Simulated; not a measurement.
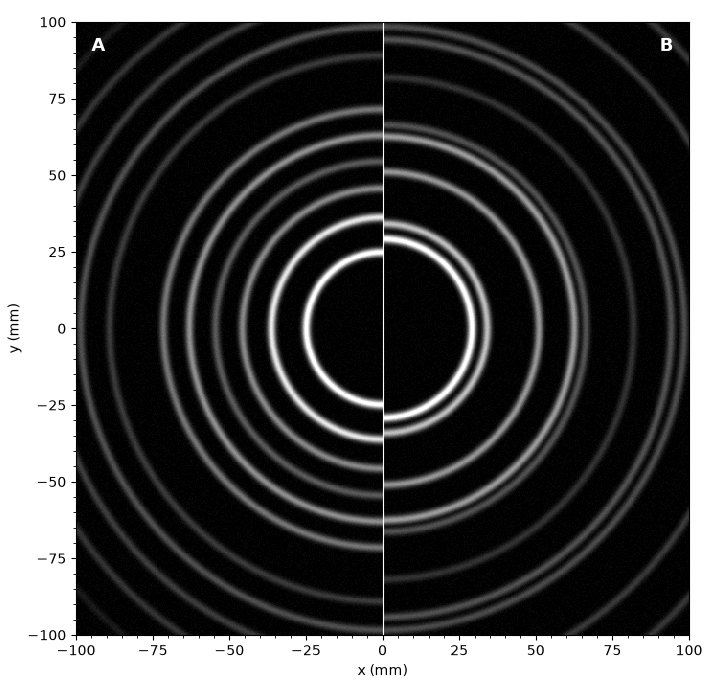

Simulated X-ray powder rings on a flat area detector normal to the beam: λ = 0.7107 Å, sample-to-detector distance 90 mm, axes in mm from the beam centre, for a fine-grained powder without texture. Kinematic intensities with B = 0.8 Å² for all atoms, without absorption; brightness goes as intensity to the power 0.5, clipped at the top, with counting noise. Reflections closer than the ring width show as one ring. The left and right halves show two different samples, each scaled to its strongest ring.

Structure 1:
```
CELL_PARAMETERS angstrom
3.93952 0.00000 0.00000
0.00000 3.93952 0.00000
0.00000 0.00000 3.93952
ATOMIC_POSITIONS crystal
Pt 0.00000 0.00000 0.00000
Pt 0.00000 0.50000 0.50000
Pt 0.50000 0.00000 0.50000
Pt 0.50000 0.50000 0.00000
```

Structure 2:
```cif
data_structure
_symmetry_space_group_name_H-M 'Pm-3m'
_symmetry_Int_Tables_number 221
_cell_length_a 2.6429
_cell_length_b 2.6429
_cell_length_c 2.6429
_cell_angle_alpha 90.000
_cell_angle_beta 90.000
_cell_angle_gamma 90.000
_cell_volume 18.46
loop_
_atom_site_label
_atom_site_type_symbol
_atom_site_symmetry_multiplicity
_atom_site_Wyckoff_symbol
_atom_site_fract_x
_atom_site_fract_y
_atom_site_fract_z
_atom_site_occupancy
Pt1 Pt 1 a 0.00000 0.00000 0.00000 1
```

Origins: 1, coordinates from a relaxation with DFT, r2SCAN, plane waves (500 eV) with PAW, scalar-relativistic; 2, the input geometry of an electronic-structure calculation (not necessarily at equilibrium); the starting structure was generated, so it need not be a known form of this composition.

> Which structure gives which half?

Half A is structure 2 (Pt): 100 at 24.9 mm (d = 2.64 Å), 110 at 36.2 mm (d = 1.869 Å), 111 at 45.7 mm (d = 1.526 Å), 200 at 54.5 mm (d = 1.321 Å).
Half B is structure 1 (Pt): 111 at 29.2 mm (d = 2.27 Å), 200 at 34.2 mm (d = 1.970 Å), 220 at 51.0 mm (d = 1.393 Å), 311 at 62.6 mm (d = 1.188 Å).

Cost: of two timed runs behind this, the shorter took 2.2 s of wall time and the longer 21 s, on 2 to 4 threads (processor not recorded). Among them: r2SCAN relaxation, 21 s on 4 threads. The program was a development build.
